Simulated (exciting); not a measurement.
# Mo (Fm-3m) in exciting: reference runs

Aim: a first look at Mo with PBE, on the cell as given and on a disturbed one.

Everything below comes from runs of exciting sodium. Logs are shortened: lines on timing, memory, paths and dates and some standing lists are left out, and cuts for length are marked.

## 1. The crystal as given

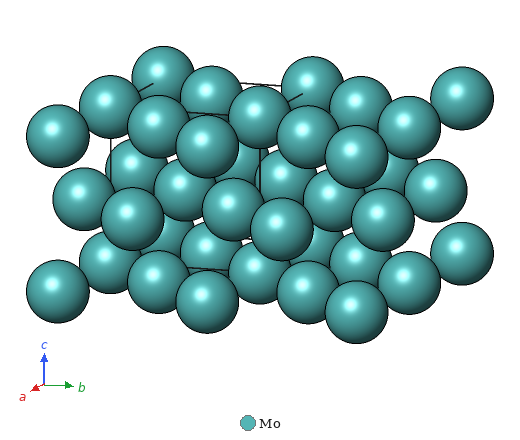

The structure, seen slightly off an axis (molybdenum teal).

This isn't the form of Mo at room conditions, which is bcc.

## 2. Single point, PBE

File input.xml:

```xml
<input>
  <title>Mo</title>
  <structure speciespath="./" tshift="false">
    <crystal scale="1">
      <basevect>0.000000000000 3.807798141121 3.807798141121</basevect>
      <basevect>3.807798141121 0.000000000000 3.807798141121</basevect>
      <basevect>3.807798141121 3.807798141121 0.000000000000</basevect>
    </crystal>
    <species speciesfile="Mo.xml" rmt="2.29">
      <atom coord="0.000000000000 0.000000000000 0.000000000000"/>
    </species>
  </structure>
  <groundstate do="fromscratch" ngridk="11 11 11" rgkmax="8" gmaxvr="14" lmaxapw="10" lmaxmat="10" lmaxvr="8" xctype="GGA_PBE" stype="Fermi Dirac" swidth="0.00183747" nempty="12" ValenceRelativity="iora*" epsengy="1e-06" epspot="1e-06" maxscl="80" tforce="true" outputlevel="normal"/>
</input>
```

Potentials or basis: all-electron LAPW+lo, shipped species files, valence relativity iora*.

Run with:

```bash
> OMP_NUM_THREADS=1 exciting_smp
```

INFO.OUT:

```text
================================================================================
EXCITING SODIUM started
[... 10 lines left out ...]

 Lattice vectors (cartesian) :
      0.0000000000      3.8077981411      3.8077981411
      3.8077981411      0.0000000000      3.8077981411
      3.8077981411      3.8077981411      0.0000000000

 Reciprocal lattice vectors (cartesian) :
     -0.8250418056      0.8250418056      0.8250418056
      0.8250418056     -0.8250418056      0.8250418056
      0.8250418056      0.8250418056     -0.8250418056

 Unit cell volume                           :     110.4210183861
 Brillouin zone volume                      :       2.2464039643

 Species :    1 (Mo)
     parameters loaded from                 :    Mo.xml
     name                                   :    molybdenum
     nuclear charge                         :     -42.00000000
     electronic charge                      :      42.00000000
     atomic mass                            :  174887.92120000
     muffin-tin radius                      :       2.29000000
     # of radial points in muffin-tin       :     400

     atomic positions (lattice) :
[... 7 lines left out ...]
 Number of crystal symmetries               :      48

 k-point grid                               :      11   11   11
 Total number of k-points                   :      56
 k-point set is reduced with crystal symmetries

 R^MT_min * |G+k|_max (rgkmax)              :       8.00000000
 Species with R^MT_min                      :       1 (Mo)
 Maximum |G+k| for APW functions            :       3.49344978
 Maximum |G| for potential and density      :      14.00000000

 G-vector grid sizes                        :      24    24    24
 Total number of G-vectors                  :    5029

 Maximum angular momentum used for
     APW functions                          :      10
     computing H and O matrix elements      :      10
     potential and density                  :       8
     inner part of muffin-tin               :       2

 Total nuclear charge                       :     -42.00000000
 Total electronic charge                    :      42.00000000
 Total core charge                          :      28.00000000
 Total valence charge                       :      14.00000000

 Number of empty states                     :      12
 Total number of valence states             :      20

 Maximum Hamiltonian size                   :      97
 Maximum number of plane-waves              :      84
 Total number of local-orbitals             :      13

 Exchange-correlation type                  :      20
[... 23 lines left out ...]
+ SCF iteration number :    1                                                  +
++++++++++++++++++++++++++++++++++++++++++++++++++++++++++++++++++++++++++++++++
 Total energy                               :     -4040.95153230
 _______________________________________________________________
 Fermi energy                               :         0.49870658
 Kinetic energy                             :      4204.09314866
 Coulomb energy                             :     -8121.36089980
 Exchange energy                            :      -121.47967057
 Correlation energy                         :        -2.20411060

 DOS at Fermi energy (states/Ha/cell)       :        39.25288221

 Electron charges :
     core                                   :        28.00000000
     core leakage                           :         0.00000388
     valence                                :        14.00000000
     interstitial                           :         2.67924022
     charge in muffin-tin spheres :
                  atom     1    Mo          :        39.32075978
     total charge in muffin-tins            :        39.32075978
     total charge                           :        42.00000000
[... 294 lines left out ...]
 Electron charges :
     core                                   :        28.00000000
     core leakage                           :         0.00000366
     valence                                :        14.00000000
     interstitial                           :         2.47178401
     charge in muffin-tin spheres :
                  atom     1    Mo          :        39.52821599
     total charge in muffin-tins            :        39.52821599
     total charge                           :        42.00000000

 RMS change in effective potential (target) :  0.121514E-08  ( 0.100000E-05)
 Absolute change in total energy   (target) :  0.309538E-06  ( 0.100000E-05)
 Charge distance                   (target) :  0.247247E-09  ( 0.100000E-04)
 Abs. change in max-nonIBS-force   (target) :   0.00000      ( 0.500000E-04)

++++++++++++++++++++++++++++++++++++++++++++++++++++++++++++++++++++++++++++++++
| Convergency criteria checked for the last 2 iterations                       +
| Convergence targets achieved. Performing final SCF iteration                 +
++++++++++++++++++++++++++++++++++++++++++++++++++++++++++++++++++++++++++++++++
 Total energy                               :     -4049.57219711
 _______________________________________________________________
 Fermi energy                               :         0.45793124
 Kinetic energy                             :      4198.28316376
 Coulomb energy                             :     -8123.96545416
 Exchange energy                            :      -121.68754700
 Correlation energy                         :        -2.20235971

 DOS at Fermi energy (states/Ha/cell)       :        45.11483286

 Electron charges :
     core                                   :        28.00000000
     core leakage                           :         0.00000366
     valence                                :        14.00000000
     interstitial                           :         2.47178401
     charge in muffin-tin spheres :
                  atom     1    Mo          :        39.52821599
     total charge in muffin-tins            :        39.52821599
     total charge                           :        42.00000000

++++++++++++++++++++++++++++++++++++++++++++++++++++++++++++++++++++++++++++++++
+ Self-consistent loop stopped                                                 +
++++++++++++++++++++++++++++++++++++++++++++++++++++++++++++++++++++++++++++++++
 STATE.OUT is written

--------------------------------------------------------------------------------
- Writing atomic positions and forces                                          -
--------------------------------------------------------------------------------

 Atomic positions (lattice) :
 atom     1  Mo  :     0.00000000    0.00000000    0.00000000

 Total atomic forces including IBS (cartesian) :
 atom     1  Mo  :     0.00000000    0.00000000    0.00000000

 Atomic force components including IBS (cartesian) :
 atom     1  Mo  :     0.00000000    0.00000000    0.00000000   HF force
                 :     0.00000000    0.00000000    0.00000000   core correction
                 :     0.00000000    0.00000000    0.00000000   IBS correction

********************************************************************************
[... 7 lines left out ...]
| EXCITING SODIUM stopped                                                      =
================================================================================
```

WARNINGS.OUT:

```text
Inversion symmetry is present. Consider using input%groundstate%solver%type = "inversionsymmetry"
```

It took 16 s on 1 thread of Arm Neoverse V2, shared host; peak memory 0.09 GiB.

What came out:

```
Free energy                                       : -110194.4866 eV
Band gap on the k mesh                            : none (metal or under the smearing width)
All electrons inside the program's atomic spheres : Mo 39.53 (radii Mo 2.29 bohr)
```

Levels at points of the mesh, in eV from the Fermi level:
```csv
k point,band 3,band 4,band 5,band 6,band 7,band 8,band 9,band 10,band 11,band 12
"(0.00, 0.00, 0.00)",-34.10,-34.10,-6.65,-0.66,-0.66,-0.66,1.93,1.93,13.06,18.17
```

Caveat: rgkmax is low for these elements, so energy differences scatter by about 1 meV per atom; the log's total energy holds no entropy term; the free energy is that total less TS from the occupations.

## 3. Single point, PBE (cell strained at random at fixed volume)

File input.xml:

```xml
<input>
  <title>Mo</title>
  <structure speciespath="./" tshift="false">
    <crystal scale="1">
      <basevect>-0.009134936086 3.857756830678 3.870440672426</basevect>
      <basevect>3.736991992957 0.038518287598 3.822787448741</basevect>
      <basevect>3.764132239559 3.837243853595 0.011378040996</basevect>
    </crystal>
    <species speciesfile="Mo.xml" rmt="2.29">
      <atom coord="-0.005108000000 -0.001991000000 0.000577000000"/>
    </species>
  </structure>
  <groundstate do="fromscratch" ngridk="11 11 11" rgkmax="8" gmaxvr="14" lmaxapw="10" lmaxmat="10" lmaxvr="8" xctype="GGA_PBE" stype="Fermi Dirac" swidth="0.00183747" nempty="12" ValenceRelativity="iora*" epsengy="1e-06" epspot="1e-06" maxscl="80" tforce="true" outputlevel="normal"/>
</input>
```

Potentials or basis: all-electron LAPW+lo, shipped species files, valence relativity iora*.

Run with:

```bash
> OMP_NUM_THREADS=1 exciting_smp
```

INFO.OUT:

```text
================================================================================
EXCITING SODIUM started
[... 10 lines left out ...]

 Lattice vectors (cartesian) :
     -0.0091349361      3.8577568307      3.8704406724
      3.7369919930      0.0385182876      3.8227874487
      3.7641322396      3.8372438536      0.0113780410

 Reciprocal lattice vectors (cartesian) :
     -0.8346695257      0.8163714426      0.8077111652
      0.8426017631     -0.8290035075      0.8282754674
      0.8306734231      0.8250074049     -0.8203432300
[... 653 lines left out ...]
     total charge in muffin-tins            :        39.52773884
     total charge                           :        42.00000000

++++++++++++++++++++++++++++++++++++++++++++++++++++++++++++++++++++++++++++++++
+ Self-consistent loop stopped                                                 +
++++++++++++++++++++++++++++++++++++++++++++++++++++++++++++++++++++++++++++++++
 STATE.OUT is written

--------------------------------------------------------------------------------
- Writing atomic positions and forces                                          -
--------------------------------------------------------------------------------

 Atomic positions (lattice) :
 atom     1  Mo  :     0.99489200    0.99800900    0.00057700

 Total atomic forces including IBS (cartesian) :
 atom     1  Mo  :     0.00000000    0.00000000    0.00000000

 Atomic force components including IBS (cartesian) :
 atom     1  Mo  :     0.00000000    0.00000000    0.00000000   HF force
                 :     0.00000000    0.00000000    0.00000000   core correction
                 :     0.00000000    0.00000000    0.00000000   IBS correction

********************************************************************************
* Groundstate module stopped                                                   *
********************************************************************************

================================================================================
| EXCITING SODIUM stopped                                                      =
================================================================================
```

Wall time 8.6 min (1 thread of Arm Neoverse V2, shared host); peak memory 0.11 GiB.

Results:

- Free energy: -110194.4914 eV
- Band gap on the k mesh: none (metal or under the smearing width)
- All electrons inside the program's atomic spheres: Mo 39.53 (radii Mo 2.29 bohr)

Levels at points of the mesh, in eV from the Fermi level:
```csv
k point,band 4,band 5,band 6,band 7,band 8,band 9,band 10,band 11
"(0.00, 0.00, 0.00)",-34.10,-6.67,-0.89,-0.68,-0.48,1.74,2.07,13.04
```

Caveat: rgkmax is low for these elements, so energy differences scatter by about 1 meV per atom; the log's total energy holds no entropy term; the free energy is that total less TS from the occupations.
